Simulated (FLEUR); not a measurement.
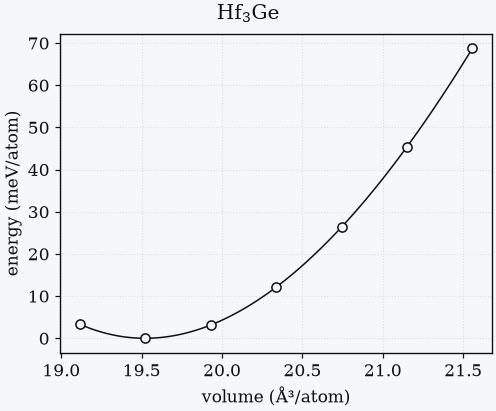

The plot gives the computed energy against volume for Hf₃Ge, space group I4/mmm (No. 139).

Starting cell:
```cif
data_structure
_symmetry_space_group_name_H-M 'P 1'
_symmetry_Int_Tables_number 1
_cell_length_a 5.5028
_cell_length_b 5.5028
_cell_length_c 5.5028
_cell_angle_alpha 135.267
_cell_angle_beta 135.267
_cell_angle_gamma 65.115
_cell_volume 81.35
loop_
_atom_site_label
_atom_site_type_symbol
_atom_site_fract_x
_atom_site_fract_y
_atom_site_fract_z
_atom_site_occupancy
Hf1 Hf 0.50000 0.50000 0.00000 1
Hf2 Hf 0.25000 0.75000 0.50000 1
Hf3 Hf 0.75000 0.25000 0.50000 1
Ge1 Ge 0.00000 0.00000 0.00000 1
```

Method: all-electron LAPW DFT, no spin polarisation; energies at scaled volumes of the given cell, shape and fractions fixed, counted from the fit's minimum, third-order Birch-Murnaghan fit (FLEUR MaX-R8.1 (later development tree)). Level: PBEsol.

k mesh 9×9×9; occupations Fermi–Dirac; smearing width 0.05 eV; potentials all electron; program settings basis FLAPW, kmax 4.36 1/bohr.

Q: Give the fitted equation-of-state parameters.

A: A third-order Birch–Murnaghan fit gives V0 = 19.52 Å³/atom, B0 = 122 GPa and B′ = 3.9.

Note: shape and atomic fractions are frozen while scaling, which makes layered, chain and framework solids too stiff.
